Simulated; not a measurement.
# Ti: one change and its effect

System: Ti (slab, 6 atoms in the cell).
Method of run 1: DFT PBEsol, scalar-relativistic, plane waves, PAW, no spin polarisation.

The structure derives from an entry of the Crystallography Open Database. Text and figures count atoms from 1; the logs count them from 0 in places.

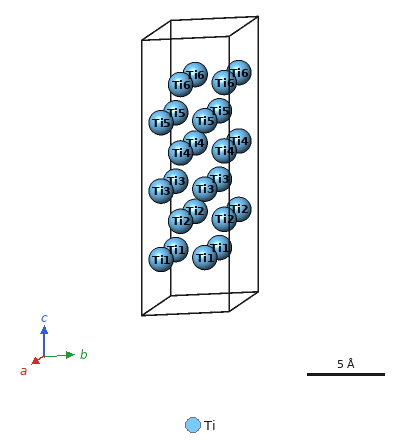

Figure 1. The structure as given in the input (spheres-only view of the 2 × 2 repeat of the cell, with the vacuum cut short, seen slightly off an axis; atoms are numbered from 1 in the order of the input).

## Input file, run 1
```yaml
crystal:
  lattice:
    - [2.9004352004, 0.0, 0.0]
    - [-1.4502176002, 2.5118505656, 0.0]
    - [0.0, 0.0, 26.4774761173]
  atoms:
    - { symbol: Ti, position: [0.6666666667, 0.3333333333, 0.2832596267] }
    - { symbol: Ti, position: [0.3333333333, 0.6666666667, 0.369955776] }
    - { symbol: Ti, position: [0.6666666667, 0.3333333333, 0.4566519253] }
    - { symbol: Ti, position: [0.3333333333, 0.6666666667, 0.5433480747] }
    - { symbol: Ti, position: [0.6666666667, 0.3333333333, 0.630044224] }
    - { symbol: Ti, position: [0.3333333333, 0.6666666667, 0.7167403733] }
basis:
  ecutwfc: 420
kpoints:
  mp_grid: { grid: [1, 12, 1] }
hamiltonian:
  xc: pbesol
scf:
  occupations: { method: gaussian, width: 0.1 }
output:
  forces: true
  stress: true
  eigenvalues: true
efield:
  axis: 3
  dipole_correction: true
  ramp_width: 0.04
```

Command:
```bash
dft run input.yaml --threads 1 --pin off --max-ram 2560MiB --backend cpu --events-out ev --progress --plain --runs-dir out
```

Hardware: 1 thread of Intel Xeon (Sapphire Rapids), 64 GiB of memory available, shared host.

## Output, shortened to warnings, some set-up lines, iterations and results (run 1)
```
Warning: crystal.symmetry: narrowed to the stabiliser of the k-point mesh — unitary ops 6 → 2; excluded 4 operations that carry a point of the 1×12×1 mesh (shift [0, 0, 0]) off the mesh (the run samples exactly the mesh kpoints.mp_grid names, as under crystal.symmetry.detect: false, and its converged state has the mesh's symmetry, not the crystal's; ε∞, the Born charges and the force constants of …
Basis set: ecut = 420 eV, 3737 PW (Γ), exchange–correlation on 40×40×360 points (8 copies of the dense FFT grid, shifted against one another)
Symmetry: 2 space group operations
k-points: 7 of 12 (time reversal used)
Initial density: superposition of atomic densities (neutral atoms: chi_scale 0, normalization atom), corrected by the library's trained network
[...]
SCF iter   1: F=—  HF=-14844.916739 eV  |F-HF|=—  |Δ(HF+E_count)|=         —  Δρ=5.02e-2  dr2=9.53e0  ethr=1.77e-3  p=0.000 e·Å  D=9.42e-14 V/Å  ΔV_dip=-0.00 eV  …
SCF iter   2: F=—  HF=-14844.523404 eV  |F-HF|=—  |Δ(HF+E_count)|=   3.93e-1  Δρ=2.46e-2  dr2=3.49e0  ethr=1.77e-3  p=-0.000 e·Å  D=-3.47e-5 V/Å  ΔV_dip=0.00 eV  …
SCF iter   3: F=—  HF=-14844.333279 eV  |F-HF|=—  |Δ(HF+E_count)|=   1.90e-1  Δρ=9.86e-3  dr2=4.65e-1  ethr=1.77e-3  p=0.000 e·Å  D=1.78e-5 V/Å  ΔV_dip=-0.00 eV  …
SCF iter   4: F=—  HF=-14844.298812 eV  |F-HF|=—  |Δ(HF+E_count)|=   3.45e-2  Δρ=3.14e-3  dr2=1.01e-1  ethr=6.46e-4  p=0.000 e·Å  D=5.98e-6 V/Å  ΔV_dip=-0.00 eV  …
SCF iter   5: F=—  HF=-14844.298171 eV  |F-HF|=—  |Δ(HF+E_count)|=   6.41e-4  Δρ=1.10e-3  dr2=6.77e-3  ethr=1.40e-4  p=0.000 e·Å  D=1.09e-6 V/Å  ΔV_dip=-0.00 eV  …
SCF iter   6: F=—  HF=-14844.298364 eV  |F-HF|=—  |Δ(HF+E_count)|=   1.93e-4  Δρ=3.67e-4  dr2=4.01e-4  ethr=9.40e-6  p=-0.000 e·Å  D=-5.97e-6 V/Å  ΔV_dip=0.00 eV  …
SCF iter   7: F=—  HF=-14844.298328 eV  |F-HF|=—  |Δ(HF+E_count)|=   3.54e-5  Δρ=1.14e-4  dr2=6.39e-5  ethr=5.56e-7  p=-0.000 e·Å  D=-4.65e-6 V/Å  ΔV_dip=0.00 eV  …
SCF iter   8: F=—  HF=-14844.298318 eV  |F-HF|=—  |Δ(HF+E_count)|=   1.02e-5  Δρ=5.51e-5  dr2=4.41e-5  ethr=8.87e-8  p=-0.000 e·Å  D=-6.48e-7 V/Å  ΔV_dip=0.00 eV  …
SCF iter   9: F=—  HF=-14844.298319 eV  |F-HF|=—  |Δ(HF+E_count)|=   8.54e-7  Δρ=2.18e-5  dr2=5.74e-6  ethr=6.13e-8  p=-0.000 e·Å  D=-5.16e-7 V/Å  ΔV_dip=0.00 eV  …
SCF iter  10: F=—  HF=-14844.298320 eV  |F-HF|=—  |Δ(HF+E_count)|=   7.01e-7  Δρ=1.34e-5  dr2=5.64e-7  ethr=7.97e-9  p=-0.000 e·Å  D=-5.37e-7 V/Å  ΔV_dip=0.00 eV  …
SCF iter  11: F=—  HF=-14844.298320 eV  |F-HF|=—  |Δ(HF+E_count)|=   2.68e-8  Δρ=4.80e-6  dr2=1.18e-7  ethr=1.39e-10  p=-0.000 e·Å  D=-2.96e-7 V/Å  ΔV_dip=0.00 eV  …
SCF iter  12: F=-14844.298320 eV  HF=-14844.298320 eV  |F-HF|=9.68e-10  |Δ(HF+E_count)|=   3.42e-8  Δρ=1.29e-6  dr2=6.47e-9  ethr=1.39e-10  p=-0.000 e·Å  D=-1.64e-7 V/Å  …
SCF 1 converged in 12 iterations: F = -14844.298320 eV  dr2 = 6.47e-9
SCF converged after 12 iterations
Free energy (F): -14844.298320 eV
Harris-Foulkes:  -14844.298320 eV  (|F-HF|=9.68e-10)
Internal energy: -14844.226685 eV  (E = F + TS)
E sigma→0 (E₀):  -14844.262502 eV
Entropy (-TS):   -0.071634 eV (-11.939 meV/atom)
Fermi energy:    5.063994 eV
Dipole field:    D = -0.000013 V/Å  (p = -0.000014 e·Å, saw-weighted, corrected)
Work function:   Φ+ = 5.1264 eV   Φ− = 5.1261 eV
Levels:          The Fermi level and band energies are counted from a zero that moves with the ramp; work functions are not
--- Per-component energies (eV) ---
  E_band       = -1564.101033
  E_kinetic    = 1629.374888
  E_local      = -71474.501025  (includes V_loc(G=0)·N_el)
  E_nonlocal   = 56.287666
  E_hartree    = 34988.530612
  E_xc         = -580.118053
  E_vxc        = -728.722479  (∫ρ·V_xc dr)
  E_paw        = -6135.370789  (= ΣΔE_a)
  E_vpaw       = -1023.581073  (= ΣTr[D̂ρ^β])
  E_aug_tail   = 0.000638  (compensation charges beyond the density's cutoff)
  E_efield     = 0.000000  (sawtooth field / dipole correction)
  E_vefield    = 0.000000  (∫n·V_field dr)
  E_ewald      = 26670.733073
  E_core_change = 0.836306  (= ΣΔE_core)
  E_smearing   = -0.071634  (= −TS)
  E_closure    = -0.000000  (closes the sum)
  Σ components = -14844.298320   (vs F -14844.298320, Δ=0.00e0)
--- Forces (eV/Å), atoms counted from 1 ---
  atom   1  Ti     0.00000000     0.24398250    -1.27559460
  atom   2  Ti     0.00000000    -0.75565337    -0.48467830
  atom   3  Ti     0.00000000     1.08858877    -0.14030191
  atom   4  Ti     0.00000000    -1.08858909     0.14029991
  atom   5  Ti     0.00000000     0.75565411     0.48468212
  atom   6  Ti     0.00000000    -0.24398175     1.27559696
  max |Σ_I F_I| component: 4.18e-6 eV/Å
--- Stress (GPa, compression-positive) ---
      -16.163214       0.000000       0.000000
        0.000000      13.761858      -0.079188
        0.000000      -0.079189      15.200129
  P = ⅓ Tr σ = 4.2663 GPa (42.663 kbar)
```

For run 2 the input was changed thus:
```diff
-  mp_grid: { grid: [1, 12, 1] }
+  mp_grid: { grid: [6, 6, 1] }
```

How does run 2 compare with run 1?

The free energy of run 2 is 503.9 meV per atom higher, which measures how much it depends on this numerical setting. The largest force goes from 1.299 to 0.546 eV/Å. The work function goes from 5.13 to 4.60 eV. The SCF takes 9 iterations against 12. On the same kind of shared host run 2 took about 0.65 times as long.

## Output, shortened to warnings, some set-up lines, iterations and results (run 2)
```
Basis set: ecut = 420 eV, 3737 PW (Γ), exchange–correlation on 40×40×360 points (8 copies of the dense FFT grid, shifted against one another)
Symmetry: 6 space group operations
k-points: 7 of 36 (time reversal used)
Initial density: superposition of atomic densities (neutral atoms: chi_scale 0, normalization atom), corrected by the library's trained network
[...]
SCF iter   1: F=—  HF=-14841.352657 eV  |F-HF|=—  |Δ(HF+E_count)|=         —  Δρ=1.40e-2  dr2=6.83e0  ethr=1.77e-3  p=0.000 e·Å  D=9.42e-14 V/Å  ΔV_dip=-0.00 eV  …
SCF iter   2: F=—  HF=-14841.282492 eV  |F-HF|=—  |Δ(HF+E_count)|=   7.02e-2  Δρ=5.50e-3  dr2=1.99e-1  ethr=1.77e-3  p=0.000 e·Å  D=3.85e-6 V/Å  ΔV_dip=-0.00 eV  …
SCF iter   3: F=—  HF=-14841.275183 eV  |F-HF|=—  |Δ(HF+E_count)|=   7.31e-3  Δρ=1.35e-3  dr2=1.59e-2  ethr=2.76e-4  p=0.000 e·Å  D=1.43e-5 V/Å  ΔV_dip=-0.00 eV  …
SCF iter   4: F=—  HF=-14841.274757 eV  |F-HF|=—  |Δ(HF+E_count)|=   4.26e-4  Δρ=3.78e-4  dr2=3.43e-4  ethr=2.20e-5  p=0.000 e·Å  D=1.59e-5 V/Å  ΔV_dip=-0.00 eV  …
SCF iter   5: F=—  HF=-14841.274759 eV  |F-HF|=—  |Δ(HF+E_count)|=   2.61e-6  Δρ=1.75e-4  dr2=6.75e-5  ethr=4.77e-7  p=0.000 e·Å  D=1.27e-5 V/Å  ΔV_dip=-0.00 eV  …
SCF iter   6: F=—  HF=-14841.274780 eV  |F-HF|=—  |Δ(HF+E_count)|=   2.11e-5  Δρ=8.88e-5  dr2=5.03e-5  ethr=9.37e-8  p=0.000 e·Å  D=7.80e-6 V/Å  ΔV_dip=-0.00 eV  …
SCF iter   7: F=—  HF=-14841.274786 eV  |F-HF|=—  |Δ(HF+E_count)|=   5.53e-6  Δρ=3.96e-5  dr2=5.67e-6  ethr=6.98e-8  p=0.000 e·Å  D=4.73e-6 V/Å  ΔV_dip=-0.00 eV  …
SCF iter   8: F=—  HF=-14841.274787 eV  |F-HF|=—  |Δ(HF+E_count)|=   8.49e-7  Δρ=1.11e-5  dr2=2.97e-7  ethr=7.88e-9  p=0.000 e·Å  D=3.41e-6 V/Å  ΔV_dip=-0.00 eV  …
SCF iter   9: F=-14841.274787 eV  HF=-14841.274787 eV  |F-HF|=1.12e-8  |Δ(HF+E_count)|=   2.87e-7  Δρ=3.96e-6  dr2=3.57e-8  ethr=1.39e-10  p=0.000 e·Å  D=1.26e-6 V/Å  …
SCF 1 converged in 9 iterations: F = -14841.274787 eV  dr2 = 3.57e-8
SCF converged after 9 iterations
Free energy (F): -14841.274787 eV
Harris-Foulkes:  -14841.274787 eV  (|F-HF|=1.12e-8)
Internal energy: -14841.212434 eV  (E = F + TS)
E sigma→0 (E₀):  -14841.243610 eV
Entropy (-TS):   -0.062353 eV (-10.392 meV/atom)
Fermi energy:    5.145347 eV
Dipole field:    D = -0.000011 V/Å  (p = -0.000012 e·Å, saw-weighted, corrected)
Work function:   Φ+ = 4.6048 eV   Φ− = 4.6046 eV
Levels:          The Fermi level and band energies are counted from a zero that moves with the ramp; work functions are not
--- Per-component energies (eV) ---
  E_band       = -1527.232243
  E_kinetic    = 1634.038315
  E_local      = -71513.546810  (includes V_loc(G=0)·N_el)
  E_nonlocal   = 58.426880
  E_hartree    = 35022.471912
  E_xc         = -578.353768
  E_vxc        = -726.572736  (∫ρ·V_xc dr)
  E_paw        = -6135.818982  (= ΣΔE_a)
  E_vpaw       = -1024.488373  (= ΣTr[D̂ρ^β])
  E_aug_tail   = 0.000639  (compensation charges beyond the density's cutoff)
  E_efield     = 0.000000  (sawtooth field / dipole correction)
  E_vefield    = 0.000000  (∫n·V_field dr)
  E_ewald      = 26670.733073
  E_core_change = 0.836306  (= ΣΔE_core)
  E_smearing   = -0.062353  (= −TS)
  E_closure    = -0.000000  (closes the sum)
  Σ components = -14841.274787   (vs F -14841.274787, Δ=0.00e0)
--- Forces (eV/Å), atoms counted from 1 ---
  atom   1  Ti     0.00000000     0.00000000     0.44940511
  atom   2  Ti     0.00000000    -0.00000000    -0.54554772
  atom   3  Ti    -0.00000000     0.00000000     0.06035381
  atom   4  Ti     0.00000000    -0.00000000    -0.06034986
  atom   5  Ti    -0.00000000     0.00000000     0.54555290
  atom   6  Ti     0.00000000    -0.00000000    -0.44941489
  max |Σ_I F_I| component: 6.51e-7 eV/Å
--- Stress (GPa, compression-positive) ---
       -1.634702       0.000000      -0.000000
        0.000000      -1.634702       0.000000
       -0.000000       0.000000      -1.277911
  P = ⅓ Tr σ = -1.5158 GPa (-15.158 kbar)
```

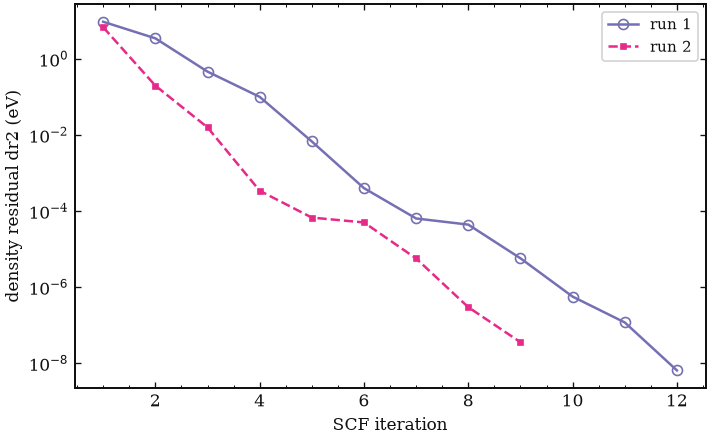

Figure 2. Convergence of the two runs: density residual dr2 against the SCF iteration. Run 1 takes 12 iterations in all, and run 2 takes 9.

## The two runs side by side

| quantity | run 1 | run 2 |
| --- | --- | --- |
| outcome | converged | converged |
| free energy per atom (eV) | −2474.0497 | −2473.5458 |
| energy per atom, smearing taken to zero (eV) | −2474.0438 | −2473.5406 |
| gap on the mesh (eV) | 0.00 | 0.00 |
| work function (eV) | 5.13 | 4.60 |
| largest force (eV/Å) | 1.299 | 0.546 |
| SCF iterations | 12 | 9 |
| irreducible k-points | 7 | 7 |
| plane waves at Γ | 3737 | 3737 |
| wall time (shared host) | 6.2 s | 4 s |

For run 1: Warnings: the k-point mesh lowers the symmetry that the run can use. The k-point mesh is coarse for a cell of this size, so the results may not be converged.
